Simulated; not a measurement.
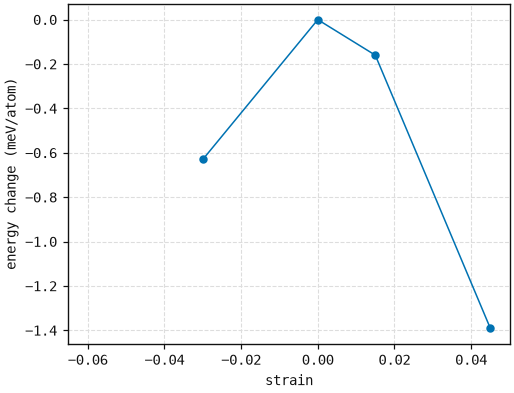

Plotted: energy change against strain for NaS, space group Fm-3m (No. 225).

The given structure:
```
CELL_PARAMETERS angstrom
0.00000 2.86999 2.86999
2.86999 0.00000 2.86999
2.86999 2.86999 0.00000
ATOMIC_POSITIONS crystal
Na 0.00000 0.00000 0.00000
S 0.50000 0.50000 0.50000
```

How it was computed, with an electronic-structure code: homogeneous strain of a crystal along one Voigt pattern with engineering shear, fractional coordinates fixed, by plane-wave density functional theory with PAW datasets, free energies less that of the undisturbed cell; scalar-relativistic. Level: PBE, collinear spin.

- wave cutoff: 420 eV
- k mesh: 14×14×14
- occupations: Gaussian
- smearing width: 0.15 eV
- k shift: (0, 0, 0) (mesh steps)
- start: as given
- strain pattern: (0, 0, 0, 0, 1, 0) (xx yy zz yz xz xy with engineering shear)

The point at strain −0.060 is left out of the plot. What does the calculation give there?

```csv
strain,energy change (meV/atom)
-0.060,-2.40
```

Limits of the calculation: reference crystal is not relaxed; state may not be the lowest.

Time and hardware: 5 of the runs behind this (PBE single point; inputs of 2 atoms) took 5.2 to 23 s of wall time each (median 21 s), on one thread (processor not recorded). The program was a development build.
